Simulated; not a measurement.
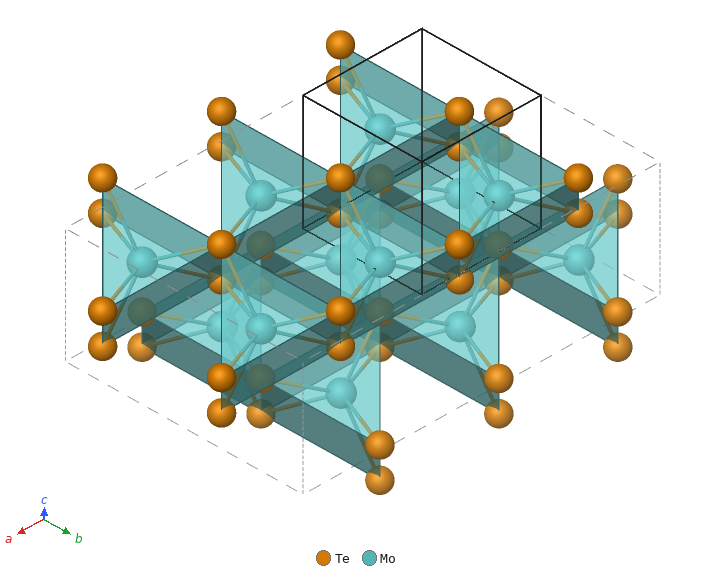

An orthographic polyhedral view of the structure, along [111]. A 3×2×1 array of cells is drawn; the unit cell has the solid edges. A few atoms beyond the faces are included.

The box has a = 3.50 Å, b = 3.50 Å, c = 13.70 Å, α = 90.00°, β = 90.00°, γ = 120.00°.

Bonds shown: Mo–Te up to 3.39 Å (cut-off distances).

The composition is Te$_{2}$Mo.

### Which atoms are bonded to Mo?

Six Te in a trigonal prismatic arrangement at about 2.7 to 2.8 Å.

### What are the neighbours of Te?

Three Mo in a trigonal pyramidal arrangement at about 2.7 to 2.8 Å.

### What kind of network do the bonds form?

The contacts within bonding distance build Te2Mo layers parallel to (001).

### What is the undistorted parent?

Strictly the space group is Pm (No. 6, within 0.01 Å). It is a distorted form of a primitive hexagonal structure, space group P6_3/mmc (No. 194) within 0.25 Å: 2H molybdenite (MoS₂) type.

### How do the coordination polyhedra connect to each other, and what are they?

The polyhedra are MoTe6 trigonal prisms; they share edges.

Starting structure: a structure as deposited in the Crystallography Open Database. The cell was then strained or its atoms displaced on purpose. It went into a calculation with the program.

At this level of theory the run's own cell isn't at rest (force components up to 0.9 eV/Å), so its distances can differ from those at equilibrium, the more so the softer the solid.

Timing: the PBE+D3(BJ) single point behind this (6 atoms in its input) took 79 s (wall time) on 2 threads of Intel Xeon Platinum 8259CL (Skylake/Cascade Lake), with a peak memory of 1 GiB. Launch command: `dft run input.yaml --threads 2 --pin off --max-ram 5120MiB --backend cpu --events-out ev --progress --plain --runs-dir out`. The host was shared with other jobs. The program was a development build.
